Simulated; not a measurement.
ZrBrN

Input file:

```
crystal:
  lattice:
    - [3.6115951828, 0.0, 0.0]
    - [0.0, 4.1034176047, 0.0]
    - [0.0, 0.0, 8.6984965279]
  atoms:
    - { symbol: Zr, position: [0.0, 0.5, 0.1017169102] }
    - { symbol: Zr, position: [0.5, 0.0, 0.8982830898] }
    - { symbol: Br, position: [0.5, 0.5, 0.3414734142] }
    - { symbol: Br, position: [0.0, 0.0, 0.6585265858] }
    - { symbol: "N", position: [0.5, 0.5, 0.9680176688] }
    - { symbol: "N", position: [0.0, 0.0, 0.0319823312] }
kpoints:
  mp_grid: { grid: [8, 6, 4] }
  band_path:
    path:
      - [0.0, 0.0, 0.0]
      - [0.5, 0.0, 0.0]
      - [0.5, 0.5, 0.0]
      - [0.0, 0.5, 0.0]
      - [0.0, 0.0, 0.5]
      - [0.5, 0.0, 0.5]
      - [0.5, 0.5, 0.5]
      - [0.0, 0.5, 0.5]
    npoints: 1
hamiltonian:
  xc: lda
scf:
  occupations: { method: fixed }
  n_extra_bands: 5
output:
  forces: true
  stress: true
  eigenvalues: true
  write_density: true
  write_potential: true
  elf: true
  volumetric_format: npy
```

Command:

```sh
dft run input.yaml --threads 2 --pin off --max-ram 20275MiB --backend cpu --events-out ev --progress --plain --runs-dir out
```

Below, planes, directions and counts refer to the conventional cell (a = 3.61 Å, b = 4.10 Å, c = 8.70 Å, α = 90.00°, β = 90.00°, γ = 90.00°).

Space group Pmmn; started from the measured structure prototype, which need not be the ambient phase; not relaxed (largest force 0.3 eV/Å); computed pressure about −4 GPa in this cell.

These are results of DFT, LDA, plane waves, PAW, not measurements.

Question: What can the converged valence pseudo-density and electron localisation function tell about the bonding?

Answer: Zr–N (2.14 Å): the density is about 0.68 e/Å³ at the midpoint; the ELF peaks at about 0.85 in the valence shell of N, 0.6 Å from its nucleus, and drops to about 0.25 between the two atoms (no shared electron pair shows on this line).

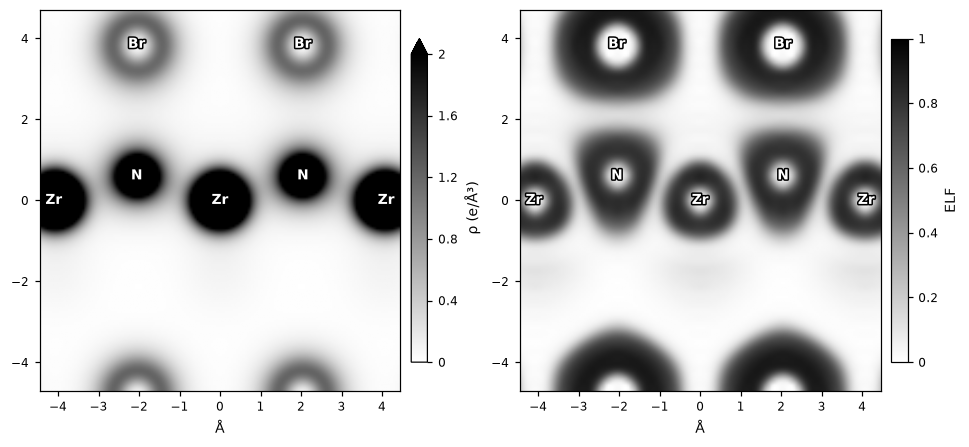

Computed valence pseudo-density and electron localisation function on the (100) plane of the conventional cell, in this order. 

In a PAW calculation such maps are meaningful between the atoms, not at the nuclei.

Timing: the LDA single point behind this (6 atoms in its input) took 6 s of wall time on 2 threads of AMD EPYC 7R13 (Zen 3), with a peak memory of 0.69 GiB. The host was shared, and the program was a development build.
